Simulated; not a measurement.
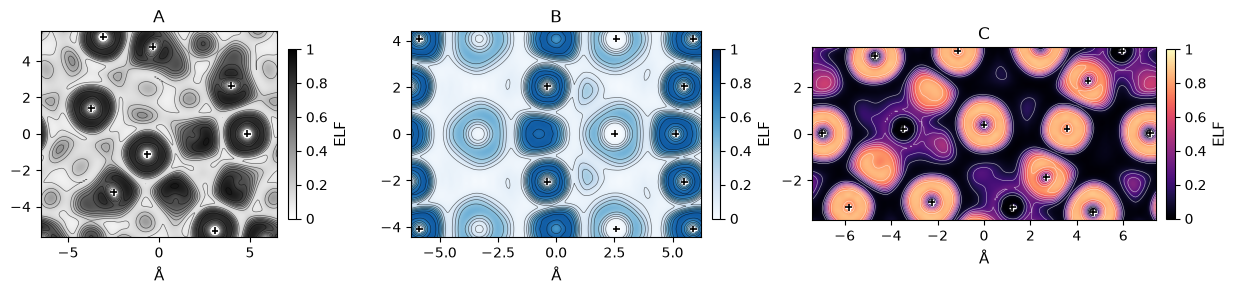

The ELF of 3 systems, each on a plane through atoms (crosses mark nuclei in the plane).

Theory: DFT PBEsol, scalar-relativistic, plane waves, PAW.

System 1: La₂C₃, the (111) plane of the conventional cell. Space group I-43d.

```xyz
40
Lattice="8.7014 0.0000 0.0000 0.0000 8.7014 0.0000 0.0000 0.0000 8.7014" Properties=species:S:1:pos:R:3 pbc="T T T"
La    0.4579    0.4579    0.4579
La    4.8085    4.8085    4.8085
La    2.6332    6.0682    1.7175
La    6.9839    1.7175    6.0682
La    8.2435    3.8928    0.4579
La    3.8928    8.2435    4.8085
La    1.7175    2.6332    6.0682
La    6.0682    6.9839    1.7175
La    0.4579    8.2435    3.8928
La    4.8085    3.8928    8.2435
La    2.6332    2.6332    2.6332
La    6.9839    6.9839    6.9839
La    3.8928    0.4579    8.2435
La    8.2435    4.8085    3.8928
La    6.0682    1.7175    2.6332
La    1.7175    6.0682    6.9839
C     2.5989    0.0000    2.1753
C     6.9496    4.3507    6.5260
C     2.1753    3.9271    0.0000
C     6.5260    8.2778    4.3507
C     1.7518    0.0000    6.5260
C     6.1024    4.3507    2.1753
C     6.5260    0.4236    0.0000
C     2.1753    4.7743    4.3507
C     2.1753    2.5989    0.0000
C     6.5260    6.9496    4.3507
C     0.0000    2.1753    3.9271
C     4.3507    6.5260    8.2778
C     6.5260    1.7518    0.0000
C     2.1753    6.1024    4.3507
C     0.0000    6.5260    0.4236
C     4.3507    2.1753    4.7743
C     0.4236    0.0000    6.5260
C     4.7743    4.3507    2.1753
C     0.0000    2.1753    2.5989
C     4.3507    6.5260    6.9496
C     3.9271    0.0000    2.1753
C     8.2778    4.3507    6.5260
C     0.0000    6.5260    1.7518
C     4.3507    2.1753    6.1024
```

System 2: ZrPbO₃, the (100) plane of the conventional cell. Space group Pbam.

```xyz
40
Lattice="5.8754 0.0000 0.0000 0.0000 11.7699 0.0000 0.0000 0.0000 8.1765" Properties=species:S:1:pos:R:3 pbc="T T T"
Zr    1.4188    1.4626    2.0467
Zr    4.4566   10.3072    2.0467
Zr    4.3565    4.4223    6.1298
Zr    1.5189    7.3476    6.1298
Zr    4.4566   10.3072    6.1298
Zr    1.4188    1.4626    6.1298
Zr    1.5189    7.3476    2.0467
Zr    4.3565    4.4223    2.0467
Pb    4.1629    1.5127    0.0000
Pb    1.7125   10.2572    0.0000
Pb    1.2252    4.3723    0.0000
Pb    4.6502    7.3976    0.0000
Pb    4.1073    1.4559    4.0883
Pb    1.7681   10.3140    4.0883
Pb    1.1696    4.4290    4.0883
Pb    4.7058    7.3409    4.0883
O     1.7659    1.1110    0.0000
O     4.1095   10.6589    0.0000
O     4.7036    4.7740    0.0000
O     1.1718    6.9959    0.0000
O     1.6212    1.8513    4.0883
O     4.2542    9.9186    4.0883
O     4.5589    4.0337    4.0883
O     1.3165    7.7362    4.0883
O     0.1918    3.0830    1.7900
O     5.6837    8.6869    1.7900
O     3.1295    2.8019    6.3865
O     2.7459    8.9680    6.3865
O     5.6837    8.6869    6.3865
O     0.1918    3.0830    6.3865
O     2.7459    8.9680    1.7900
O     3.1295    2.8019    1.7900
O     2.9377    0.0000    2.4314
O     0.0000    5.8849    5.7451
O     2.9377    0.0000    5.7451
O     0.0000    5.8849    2.4314
O     0.0000    0.0000    2.2132
O     2.9377    5.8849    5.9633
O     0.0000    0.0000    5.9633
O     2.9377    5.8849    2.2132
```

System 3: Sr₂CaTeO₆, the (111) plane of the conventional cell. Space group P2₁/c.

```cif
data_structure
_symmetry_space_group_name_H-M 'P 1'
_symmetry_Int_Tables_number 1
_cell_length_a 5.7670
_cell_length_b 5.8531
_cell_length_c 9.9979
_cell_angle_alpha 90.000
_cell_angle_beta 125.006
_cell_angle_gamma 90.000
_cell_volume 276.42
loop_
_atom_site_label
_atom_site_type_symbol
_atom_site_fract_x
_atom_site_fract_y
_atom_site_fract_z
_atom_site_occupancy
Sr1 Sr 0.25906 0.46055 0.74954 1
Sr2 Sr 0.74094 0.96055 0.75046 1
Sr3 Sr 0.74094 0.53945 0.25046 1
Sr4 Sr 0.25906 0.03945 0.24954 1
Ca1 Ca 0.00000 0.50000 0.00000 1
Ca2 Ca 0.00000 0.00000 0.50000 1
Te1 Te 0.50000 0.00000 0.00000 1
Te2 Te 0.50000 0.50000 0.50000 1
O1 O 0.35869 0.26808 0.04664 1
O2 O 0.64131 0.76808 0.45336 1
O3 O 0.64131 0.73192 0.95336 1
O4 O 0.35869 0.23192 0.54664 1
O5 O 0.27179 0.80757 0.03975 1
O6 O 0.72821 0.30757 0.46025 1
O7 O 0.72821 0.19243 0.96025 1
O8 O 0.27179 0.69243 0.53975 1
O9 O 0.19021 0.02603 0.77118 1
O10 O 0.80979 0.52603 0.72882 1
O11 O 0.80979 0.97397 0.22882 1
O12 O 0.19021 0.47397 0.27118 1
```

### Match each panel to its system.

Panel A is system 1, La₂C₃: the plane holds La and C. La–C (2.78 Å): the ELF peaks at about 0.85 in the valence shell of C, 0.7 Å from its nucleus, and drops to about 0.15 between the two atoms: no shared electron pair shows on this line. Panel B is system 2, ZrPbO₃: the plane holds Zr, Pb and O. Zr–O (2.11 Å): the ELF peaks at about 0.85 in the valence shell of O, 0.6 Å from its nucleus, and drops to about 0.20 between the two atoms; no shared electron pair shows on this line. Panel C is system 3, Sr₂CaTeO₆: the plane holds Sr, Ca, Te and O. Te–O (1.94 Å): the ELF peaks at about 0.75 in the valence shell of O, 0.6 Å from its nucleus, and is about 0.45 at the midpoint.

Wall time of the runs: PBEsol single point (2 runs, 20 to 40 atoms), 94 s to 7.5 min each on 8 threads; PBEsol cell relaxation (20 atoms), 7.2 min on 4 threads. They ran on various AMD EPYC, Arm Neoverse and Intel Xeon processors. Launch command of the longest: `dft run input.yaml --threads 8 --pin off --max-ram 22528MiB --backend cpu --events-out ev --progress --plain --runs-dir out`. The times give a sense of scale, and aren't a controlled comparison. The hosts were shared, and the program was a development build.
